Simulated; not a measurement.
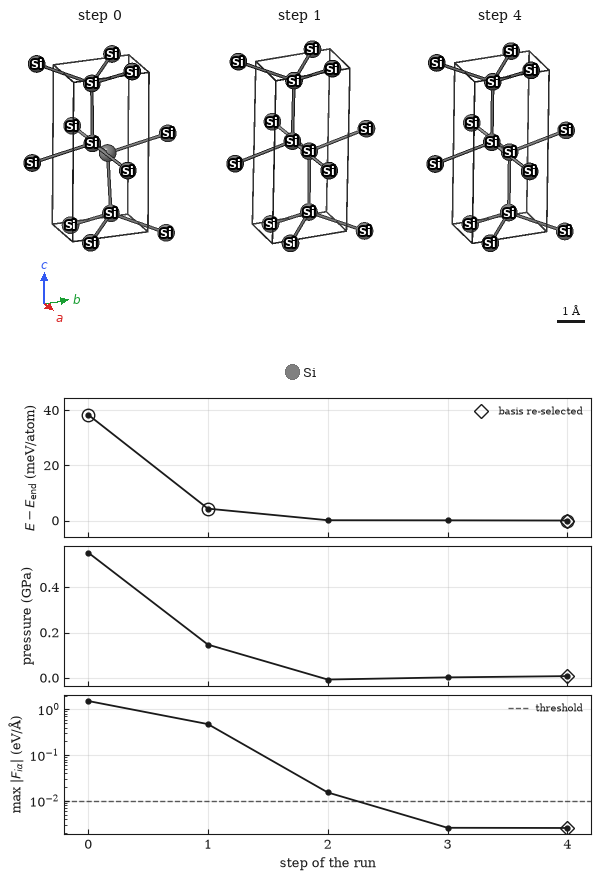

Frames of a relaxation of crystalline Si (set up in P1), marked on the history of the run. The picture is a ball-and-stick view of the cell of the calculation, seen slightly off an axis.

Case: all atoms moved at random, sigma 0.05 Å for each component, cell strained at random, sigma 0.01; relaxed back.

These are results of DFT LDA, scalar-relativistic, plane waves, PAW, not measurements. Set-up: plane-wave cutoff 420 eV; k-point mesh 12 × 12 × 6; occupations gaussian; smearing width 0.03 eV; no spin polarisation; cell and atoms relaxed; force threshold 0.01 eV/Å; at most 80 steps.

### What happens along the run?

After 3 accepted moves (4 points after the start) the energy has fallen by 38.4 meV per atom. Largest force component: 1.5 eV/Å at the start, 0.0026 eV/Å at the end. The pressure goes from 0.55 to 0.01 GPa. At 1 point the geometry stayed and the basis and grid were re-selected for the new cell (energy shift of 0.1 meV per atom at most each time). The atom that moves furthest relative to the cell is a Si atom (0.091 Å roughly along [1 3 −1]). The drawn cell changes as follows: a 3.781 → 3.802 Å (+0.6 %), b 3.823 → 3.801 Å (−0.6 %), c 6.232 → 6.290 Å (+0.9 %), α 92.1° → 90.0°, β 88.1° → 90.0°, γ 119.3° → 120.0°; the volume changes by +0.3 %. Near-neighbour distances that change, for instance: Si–Si 2.442 → 2.334 Å, Si–Si 2.262 → 2.334 Å, Si–Si 2.372 → 2.334 Å, Si–Si 2.313 → 2.334 Å. Bond angles that change, for instance: Si–Si–Si 102.6° → 109.8°, Si–Si–Si 114.8° → 109.9°, Si–Si–Si 105.4° → 109.8°. The space group (tolerance 0.01 Å) goes from P1 (No. 1) to P6_3/mmc (No. 194). Energy changes below include the shifts from bases selected anew. From step 0 to 1: a Si atom moves most (0.07 Å), volume +0.2 %, energy −34.1 meV per atom. From step 1 to 4: a Si atom moves most (0.03 Å), volume +0.1 %, energy −4.3 meV per atom.

Run time: the LDA cell relaxation behind this (4 atoms in its input) needed 2 min (wall time) on 2 threads of Arm Neoverse V2, with a peak memory of 0.78 GiB. The command was `dft run input.yaml --threads 2 --pin off --max-ram 5120MiB --backend cpu --events-out ev --progress --plain --runs-dir out`. The host was shared, so the time is rough. The program was a development build.
